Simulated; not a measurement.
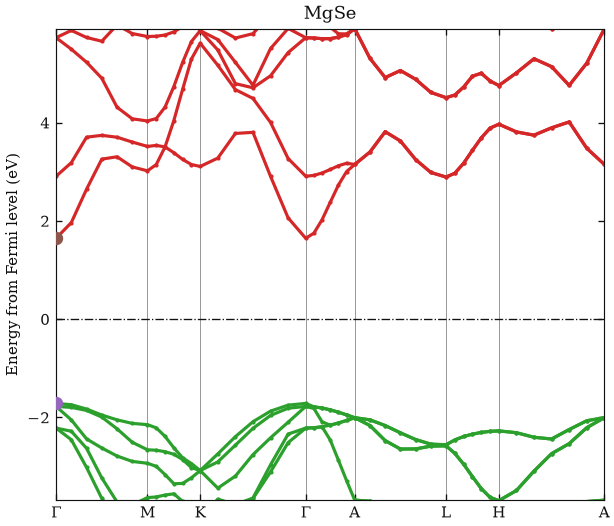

Band structure of wurtzite MgSe, space group P6_3mc, 4 atoms in the cell (a = 4.221 Å, c = 6.817 Å (hexagonal axes)). r2SCAN, all-electron LAPW, no spin polarisation, no spin-orbit coupling, 7×7×4 k mesh, Fermi-Dirac smearing of 0.05 eV. Energies are counted from the Fermi level. The path runs straight from each named point to the next. The path has few k points, so lines between them are rough.

The bands leave a gap. The gap along this path is 3.36 eV and direct: both edges lie at Γ. The top valence level at Γ is a single band, not degenerate (spin aside). The next level lies only 0.06 eV lower. The top valence band spans 1.4 eV and the lowest conduction band 2.4 eV. The direct gaps are 5.15 eV at A, 6.24 eV at H and 3.36 eV at Γ.

Spin-orbit coupling is left out, which matters for Se. LDA, GGA and most meta-GGA functionals understate gaps. The usual form of MgSe is rocksalt.

Run time: a run of the r2SCAN band structure behind this (4 atoms in its input) took 20 s of wall time on 2 threads of Arm Neoverse V2, with a peak memory of 0.41 GiB. The host was shared, so the time is rough. The program was a development build.
